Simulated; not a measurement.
**What a change does: single-point calculation on KNbO3**

System: KNbO3 (P4mm, 5 atoms in the cell).
Method of run A: DFT PBE, scalar-relativistic, plane waves, PAW, no spin polarisation.

The structure derives from an entry of the Crystallography Open Database. Text and figures count atoms from 1; the logs count them from 0 in places.

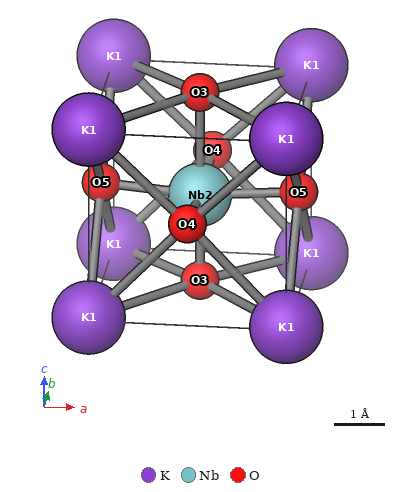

Fig. 1: The structure as given in the input (ball-and-stick view of the cell of the calculation, seen at an oblique angle; atoms are numbered from 1 in the order of the input).

The input, run A:
```yaml
crystal:
  lattice:
    - [3.996, 0.0, 0.0]
    - [0.0, 3.996, 0.0]
    - [0.0, 0.0, 4.063]
  atoms:
    - { symbol: K, position: [0.0, 0.0, 0.018] }
    - { symbol: Nb, position: [0.5, 0.5, 0.5] }
    - { symbol: O, position: [0.5, 0.5, 0.044] }
    - { symbol: O, position: [0.5, 0.0, 0.54] }
    - { symbol: O, position: [0.0, 0.5, 0.54] }
basis:
  ecutwfc: 420
kpoints:
  mp_grid: { grid: [8, 8, 8] }
hamiltonian:
  xc: pbe
scf:
  occupations: { method: gaussian, width: 0.02 }
output:
  forces: true
  stress: true
  eigenvalues: true
  populations: true
```

Launched with:
```bash
dft run input.yaml --threads 1 --pin off --max-ram 2560MiB --backend cpu --events-out ev --progress --plain --runs-dir out
```

Hardware: 1 thread of Arm Neoverse V1, 24 GiB of memory available, shared host.

Output, shortened to warnings, some set-up lines, iterations and results (run A):
```
Basis set: ecut = 420 eV, 1277 PW (Γ), exchange–correlation on 54×54×60 points (8 copies of the dense FFT grid, shifted against one another)
Symmetry: 8 space group operations
k-points: 75 of 512 (time reversal used)
Initial density: superposition of atomic densities (neutral atoms: chi_scale 0, normalization atom), corrected by the library's trained network
[...]
SCF iter   1: F=—  HF=-7797.558179 eV  |F-HF|=—  |Δ(HF+E_count)|=         —  Δρ=1.61e-3  dr2=1.15e-3  ethr=1.77e-3  ⟨swp⟩=6.5  Hψ=9346  notcnv=0
SCF iter   2: F=—  HF=-7797.558472 eV  |F-HF|=—  |Δ(HF+E_count)|=   2.93e-4  Δρ=8.21e-4  dr2=2.53e-4  ethr=2.87e-6  ⟨swp⟩=2.0  Hψ=3484  notcnv=0  defer=49
SCF iter   3: F=—  HF=-7797.558542 eV  |F-HF|=—  |Δ(HF+E_count)|=   6.95e-5  Δρ=4.09e-4  dr2=3.92e-5  ethr=6.32e-7  ⟨swp⟩=2.1  Hψ=2519  notcnv=0  defer=49
SCF iter   4: F=—  HF=-7797.559035 eV  |F-HF|=—  |Δ(HF+E_count)|=   4.94e-4  Δρ=1.10e-4  dr2=4.15e-6  ethr=9.80e-8  ⟨swp⟩=2.1  Hψ=3106  notcnv=0  defer=49
SCF iter   5: F=—  HF=-7797.559040 eV  |F-HF|=—  |Δ(HF+E_count)|=   4.49e-6  Δρ=3.59e-5  dr2=5.82e-7  ethr=1.04e-8  ⟨swp⟩=2.1  Hψ=2934  notcnv=0  defer=49
SCF iter   6: F=-7797.559040 eV  HF=-7797.559040 eV  |F-HF|=1.13e-8  |Δ(HF+E_count)|=   1.13e-7  Δρ=9.16e-6  dr2=4.94e-8  ethr=2.50e-10  ⟨swp⟩=8.0  Hψ=8637  notcnv=0
SCF 1 converged in 6 iterations: F = -7797.559040 eV  dr2 = 4.94e-8
SCF converged after 6 iterations
Free energy (F): -7797.559040 eV
Harris-Foulkes:  -7797.559040 eV  (|F-HF|=1.13e-8)
Internal energy: -7797.559040 eV  (E = F + TS)
E sigma→0 (E₀):  -7797.559040 eV
Fermi energy:    9.117252 eV
--- Per-component energies (eV) ---
  E_band       = -227.753906
  E_kinetic    = 1175.749349
  E_local      = -2404.298919  (includes V_loc(G=0)·N_el)
  E_nonlocal   = 270.593133
  E_hartree    = 817.001883
  E_xc         = -533.944977
  E_vxc        = -662.663203  (∫ρ·V_xc dr)
  E_paw        = -4327.528186  (= ΣΔE_a)
  E_vpaw       = -241.144473  (= ΣTr[D̂ρ^β])
  E_aug_tail   = 0.007299  (compensation charges beyond the density's cutoff)
  E_ewald      = -2795.138623
  E_smearing   = -0.000000  (= −TS)
  E_closure    = -0.000000  (closes the sum)
  Σ components = -7797.559040   (vs F -7797.559040, Δ=0.00e0)
--- Forces (eV/Å), atoms counted from 1 ---
  atom   1  K     -0.00000000     0.00000000    -0.02377681
  atom   2  Nb    -0.00000000     0.00000000     0.16584590
  atom   3  O     -0.00000000     0.00000000    -0.11844414
  atom   4  O      0.00000000     0.00000000    -0.01179713
  atom   5  O      0.00000000     0.00000000    -0.01179713
  max |Σ_I F_I| component: 3.07e-5 eV/Å
--- Stress (GPa, compression-positive) ---
        2.408354       0.000000      -0.000000
        0.000000       2.408354       0.000000
       -0.000000       0.000000       5.100178
  P = ⅓ Tr σ = 3.3056 GPa (33.056 kbar)
--- Löwdin populations: 5 sites ---
  site symbol       q [e]
     0      K      8.1928
     1     Nb     11.5258
     2      O      6.6626
     3      O      6.7077
     4      O      6.7077
  spilling = 0.005083 (of n_electrons = 40.000000)
```

The input of run B differs as follows (lines with − go, lines with + come):
```diff
-    - [3.996, 0.0, 0.0]
-    - [0.0, 3.996, 0.0]
-    - [0.0, 0.0, 4.063]
+    - [3.9303881873, 0.0, 0.0]
+    - [0.0, 3.9303881873, 0.0]
+    - [0.0, 0.0, 3.9662197163]
-    - { symbol: K, position: [0.0, 0.0, 0.018] }
-    - { symbol: Nb, position: [0.5, 0.5, 0.5] }
-    - { symbol: O, position: [0.5, 0.5, 0.044] }
-    - { symbol: O, position: [0.5, 0.0, 0.54] }
-    - { symbol: O, position: [0.0, 0.5, 0.54] }
+    - { symbol: K, position: [0.0, 0.0, 0.0219654156] }
+    - { symbol: Nb, position: [0.5, 0.5, 0.5091040882] }
+    - { symbol: O, position: [0.5, 0.5, 0.0343498863] }
+    - { symbol: O, position: [0.5, 0.0, 0.5382903049] }
+    - { symbol: O, position: [0.0, 0.5, 0.5382903049] }
+  convergence: { dr2_threshold: 1.0e-09 }
-  populations: true
```

What does this change do to the results?

With the same functional and potentials, run B lies 35.5 meV per atom higher. The gap on the mesh goes from 1.59 to 1.68 eV. The pressure goes from 3.31 to 13.40 GPa. The largest force goes from 0.166 to 0.007 eV/Å. The volume per atom goes from 12.98 to 12.25 Å³. The SCF takes 8 iterations against 6. The plane waves at Γ go from 1277 to 1213.

Output, shortened to warnings, some set-up lines, iterations and results (run B):
```
Warning: output.stress: scf.convergence.dr2_threshold = 1e-9 eV is looser than the 5e-10 eV advised for a printed stress (1e-10 eV for each atom of the cell: 5). What an SCF threshold leaves in a stress goes as its square root, and in the free energy as the threshold itself, and one threshold admits the most on a small cell: of the crystals measured, under no hybrid functional and no lock of the …
Basis set: ecut = 420 eV, 1213 PW (Γ), exchange–correlation on 54×54×54 points (8 copies of the dense FFT grid, shifted against one another)
Symmetry: 8 space group operations
k-points: 75 of 512 (time reversal used)
Initial density: superposition of atomic densities (neutral atoms: chi_scale 0, normalization atom), corrected by the library's trained network
[...]
SCF iter   1: F=—  HF=-7797.380748 eV  |F-HF|=—  |Δ(HF+E_count)|=         —  Δρ=1.70e-3  dr2=1.11e-3  ethr=1.77e-3  ⟨swp⟩=6.4  Hψ=9333  notcnv=0
SCF iter   2: F=—  HF=-7797.381122 eV  |F-HF|=—  |Δ(HF+E_count)|=   3.74e-4  Δρ=8.67e-4  dr2=2.03e-4  ethr=2.77e-6  ⟨swp⟩=2.1  Hψ=3494  notcnv=0  defer=31
SCF iter   3: F=—  HF=-7797.381206 eV  |F-HF|=—  |Δ(HF+E_count)|=   8.43e-5  Δρ=4.44e-4  dr2=3.74e-5  ethr=5.08e-7  ⟨swp⟩=2.0  Hψ=2639  notcnv=0
SCF iter   4: F=—  HF=-7797.381624 eV  |F-HF|=—  |Δ(HF+E_count)|=   4.17e-4  Δρ=1.46e-4  dr2=5.40e-6  ethr=9.35e-8  ⟨swp⟩=2.0  Hψ=3004  notcnv=0
SCF iter   5: F=—  HF=-7797.381630 eV  |F-HF|=—  |Δ(HF+E_count)|=   6.31e-6  Δρ=3.20e-5  dr2=4.22e-7  ethr=1.35e-8  ⟨swp⟩=2.6  Hψ=3151  notcnv=0
SCF iter   6: F=—  HF=-7797.381631 eV  |F-HF|=—  |Δ(HF+E_count)|=   4.61e-7  Δρ=9.79e-6  dr2=6.43e-8  ethr=1.06e-9  ⟨swp⟩=2.0  Hψ=2849  notcnv=0
SCF iter   7: F=—  HF=-7797.381631 eV  |F-HF|=—  |Δ(HF+E_count)|=   8.41e-9  Δρ=2.23e-6  dr2=3.69e-9  ethr=1.61e-10  ⟨swp⟩=2.0  Hψ=2563  notcnv=0
SCF iter   8: F=-7797.381631 eV  HF=-7797.381631 eV  |F-HF|=7.28e-11  |Δ(HF+E_count)|=   1.47e-9  Δρ=6.10e-7  dr2=2.01e-10  ethr=2.50e-12  ⟨swp⟩=4.4  Hψ=6522  notcnv=0
SCF 1 converged in 8 iterations: F = -7797.381631 eV  dr2 = 2.01e-10
SCF converged after 8 iterations
Free energy (F): -7797.381631 eV
Harris-Foulkes:  -7797.381631 eV  (|F-HF|=7.28e-11)
Internal energy: -7797.381631 eV  (E = F + TS)
E sigma→0 (E₀):  -7797.381631 eV
Fermi energy:    9.892356 eV
--- Per-component energies (eV) ---
  E_band       = -196.834346
  E_kinetic    = 1182.198372
  E_local      = -2323.661179  (includes V_loc(G=0)·N_el)
  E_nonlocal   = 270.734946
  E_hartree    = 790.470589
  E_xc         = -535.690248
  E_vxc        = -665.045846  (∫ρ·V_xc dr)
  E_paw        = -4328.198334  (= ΣΔE_a)
  E_vpaw       = -242.009155  (= ΣTr[D̂ρ^β])
  E_aug_tail   = 0.007308  (compensation charges beyond the density's cutoff)
  E_ewald      = -2853.243084
  E_smearing   = -0.000000  (= −TS)
  E_closure    = 0.000000  (closes the sum)
  Σ components = -7797.381631   (vs F -7797.381631, Δ=0.00e0)
--- Forces (eV/Å), atoms counted from 1 ---
  atom   1  K     -0.00000000     0.00000000    -0.00295639
  atom   2  Nb    -0.00000000     0.00000000     0.00698995
  atom   3  O     -0.00000000     0.00000000    -0.00205022
  atom   4  O      0.00000000     0.00000000    -0.00100198
  atom   5  O      0.00000000     0.00000000    -0.00100198
  max |Σ_I F_I| component: 2.06e-5 eV/Å
--- Stress (GPa, compression-positive) ---
       13.418645       0.000000      -0.000000
        0.000000      13.418645       0.000000
       -0.000000       0.000000      13.366108
  P = ⅓ Tr σ = 13.4011 GPa (134.011 kbar)
```

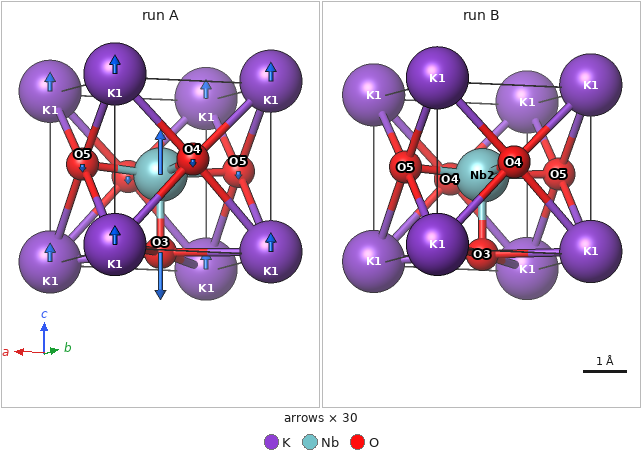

Fig. 2: The two input geometries at one scale (ball-and-stick view of the cell of the calculation, seen at an oblique angle). The blue arrows on the first give the shifts of the atoms relative to the cell, with their mean removed, magnified 30 times. The atom that moves furthest relative to the cell is O3 (0.038 Å). By element the largest moves are O 0.038 Å, Nb 0.036 Å, K 0.016 Å. (The mean shift of all atoms is removed.) The volume changes by −5.6 %, with a = b 3.996 → 3.930 Å (−1.6 %), c 4.063 → 3.966 Å (−2.4 %). Among the contacts that change: Nb2–O3 2.210 → 2.083 Å, K1–O4 2.914 → 2.838 Å, K1–O3 2.828 → 2.780 Å, Nb2–O4 2.005 → 1.969 Å.

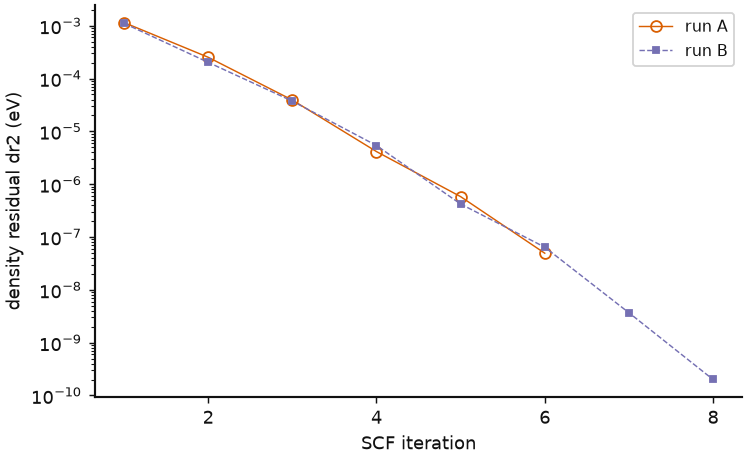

Fig. 3: Convergence of the two runs: density residual dr2 against the SCF iteration. Run A takes 6 iterations in all, and run B takes 8.

The two runs side by side:

| quantity | run A | run B |
| --- | --- | --- |
| outcome | converged | converged |
| free energy per atom (eV) | −1559.5118 | −1559.4763 |
| gap on the mesh (eV) | 1.59 | 1.68 |
| pressure (GPa) | 3.31 | 13.40 |
| volume per atom (Å³) | 12.98 | 12.25 |
| largest force (eV/Å) | 0.166 | 0.007 |
| SCF iterations | 6 | 8 |
| irreducible k-points | 75 | 75 |
| plane waves at Γ | 1277 | 1213 |
| wall time (shared host) | 15 s | 12 s |

For run B: Warnings: the SCF threshold is looser than advised for the printed stress. The cell is under a pressure of 13.4 GPa at this level, so it is not at its volume of zero pressure.
